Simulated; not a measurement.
Consider In8Sb8H2CO2 (slab).

Input

```
crystal:
  lattice:
    - [9.2586444637, 0.0, 0.0]
    - [-4.6293222319, 8.0182213102, 0.0]
    - [0.0, 0.0, 22.7247822179]
  atoms:
    - { symbol: Sb, position: [0.5, 0.0, 0.3520385772] }
    - { symbol: Sb, position: [0.5, 0.5, 0.3520385772] }
    - { symbol: Sb, position: [0.0, 0.0, 0.3520385772] }
    - { symbol: Sb, position: [0.0, 0.5, 0.3520385772] }
    - { symbol: In, position: [0.1666666667, 0.8333333333, 0.3936212174] }
    - { symbol: In, position: [0.1666666667, 0.3333333333, 0.3936212174] }
    - { symbol: In, position: [0.6666666667, 0.8333333333, 0.3936212174] }
    - { symbol: In, position: [0.6666666667, 0.3333333333, 0.3936212174] }
    - { symbol: Sb, position: [0.6666666667, 0.8333333333, 0.5256731488] }
    - { symbol: Sb, position: [0.6666666667, 0.3333333333, 0.5256731488] }
    - { symbol: Sb, position: [0.1666666667, 0.8333333333, 0.5256731488] }
    - { symbol: Sb, position: [0.1666666667, 0.3333333333, 0.5256731488] }
    - { symbol: In, position: [0.3333333333, 0.6666666667, 0.5595080704] }
    - { symbol: In, position: [0.3333333333, 0.1666666667, 0.5595080704] }
    - { symbol: In, position: [0.8333333333, 0.6666666667, 0.5595080704] }
    - { symbol: In, position: [0.8333333333, 0.1666666667, 0.5595080704] }
    - { symbol: O, position: [0.41215117, 0.8398231835, 0.6774409938] }
    - { symbol: C, position: [0.3333333333, 0.6666666667, 0.6774409938] }
    - { symbol: O, position: [0.1765831802, 0.5804881191, 0.6774409938] }
    - { symbol: H, position: [0.3449560552, 0.8988810812, 0.6774409938] }
    - { symbol: H, position: [0.4070716612, 0.605745681, 0.6774409938] }
basis:
  ecutwfc: 420
kpoints:
  mp_grid: { grid: [3, 3, 1] }
hamiltonian:
  xc: pbe
  dispersion: d3bj
scf:
  occupations: { method: gaussian, width: 0.1 }
output:
  forces: true
  eigenvalues: true
  write_density: true
  write_potential: true
  elf: true
  volumetric_format: npy
relax:
  adjacent_minimum: "off"
  f_tol: 0.04
  max_steps: 100
  constraints: [{ sites: [0, 1, 2, 3, 4, 5, 6, 7] }]
efield:
  axis: 3
  dipole_correction: true
  ramp_width: 0.04
```

Run with:

```sh
dft run input.yaml --threads 4 --pin off --max-ram 10240MiB --backend cpu --events-out ev --progress --plain --runs-dir out
```

The fields are those of the run's last geometry, not of the input's.

These are results of DFT PBE+D3(BJ), scalar-relativistic, plane waves, PAW, not measurements.

Predict the valence pseudo-density and electron localisation function between the atoms.

Answer. In–O (2.59 Å): ρ at the midpoint is about 0.2 e/Å³; the ELF is about 0.10 at the midpoint: no shared electron pair shows on this line.
In–Sb (2.80 Å): ρ is about 0.37 e/Å³ halfway; the ELF is about 0.60 at the midpoint.

Does the calculation give a band gap?

Answer. It has no gap at the Fermi level at this level of theory.

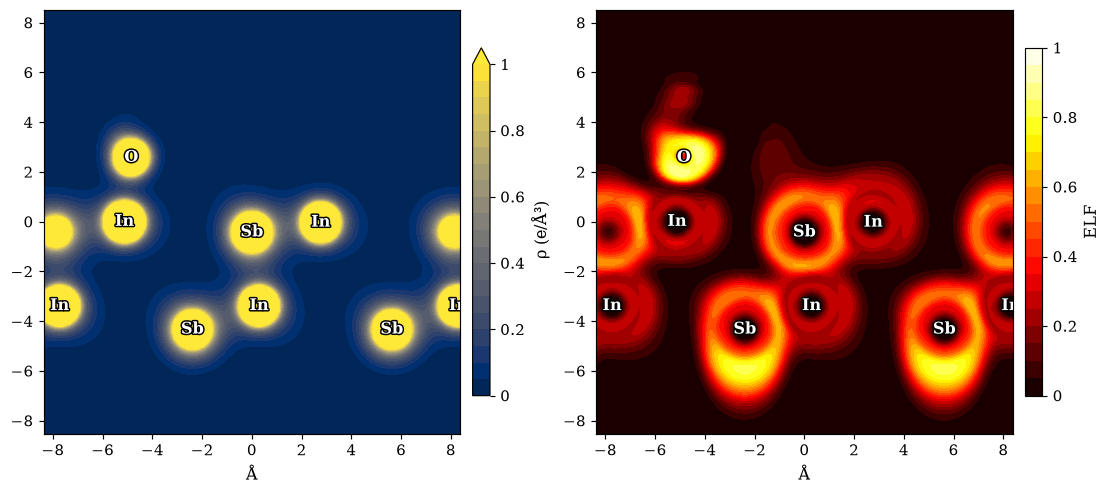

Computed valence pseudo-density and electron localisation function on the (110) plane of the calculation cell, a cut from vacuum to vacuum, in this order. Atoms just off the plane (Sb, 0.5 Å away) can leave unmarked features too.

In a PAW calculation such maps are meaningful between the atoms, not at the nuclei.

The PBE+D3(BJ) relaxation behind this (21 atoms in its input) took 22 min of wall time on 4 threads of Intel Xeon Platinum 8259CL (Skylake/Cascade Lake), with a peak memory of 4.8 GiB. The host was shared with other jobs. The program was a development build.
